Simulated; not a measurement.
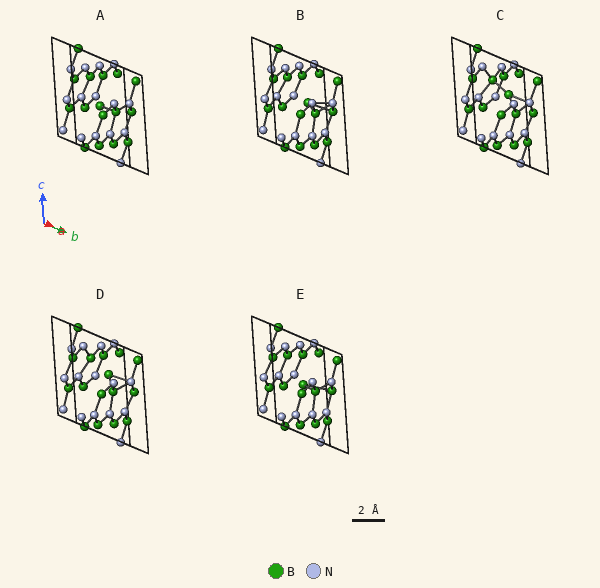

5 geometries from one relaxation of a defect cell of composition B13N12, in shuffled order. Style: ball-and-stick. Shown: the cell of the calculation (origin shifted), from a free direction.

Case: B interstitial, charge +0, atoms relaxed at the host's cell.

All numbers below come from DFT PBE+D3(BJ), scalar-relativistic, plane waves, PAW. Set-up: plane-wave cutoff 420 eV; k-point mesh 2 × 2 × 2; occupations gaussian; smearing width 0.01 eV; mesh shifted by (0.5, 0.5, 0.5); collinear spin; atoms relaxed in a fixed cell; force threshold 0.025 eV/Å; at most 45 steps.

### Put them in the order of the run, from the start to the converged end.

A, E, B, D, C. They are steps 0, 2, 5, 8, 16, at +2.767 eV per cell of the calculation, +1.160 eV per cell of the calculation, +0.710 eV per cell of the calculation, +0.326 eV per cell of the calculation relative to the last. The energy falls by 2.767 eV per cell of the calculation in 14 accepted moves (16 points after the start). Largest force component: 6.3 eV/Å at the start, 0.023 eV/Å at the end. The line search rejected the trial steps at points 11, 13 of the run, counted from 0. A B atom moves most: 0.92 Å roughly along [2 2 3]. By element the largest moves are B 0.92 Å, N 0.20 Å. The cell doesn't change. Among the contacts that change: B–B 2.006 → 2.764 Å, B–B 2.894 → 2.160 Å, B–B 2.299 → 1.732 Å, B–N 1.921 → 2.468 Å. New near contacts form: B–B (2.30 → 1.73 Å), B–N (1.96 → 1.50 Å). Among the angles between lasting bonds that change: N–B–B 88.1° → 112.9°, N–B–B 128.9° → 112.8°, N–B–N 124.4° → 112.9°.

Limits of the set-up: the periodic images lie only 6.6 Å apart, so the values are limited by the cell's size.

Run time: the PBE+D3(BJ) relaxation behind this (25 atoms in its input) took 1.7 min on 4 threads of Arm Neoverse V2, with a peak memory of 0.66 GiB. Command: `dft run input.yaml --threads 4 --pin off --max-ram 10240MiB --backend cpu --events-out ev --progress --plain --runs-dir out`. The machine was shared, and the program was a development build.
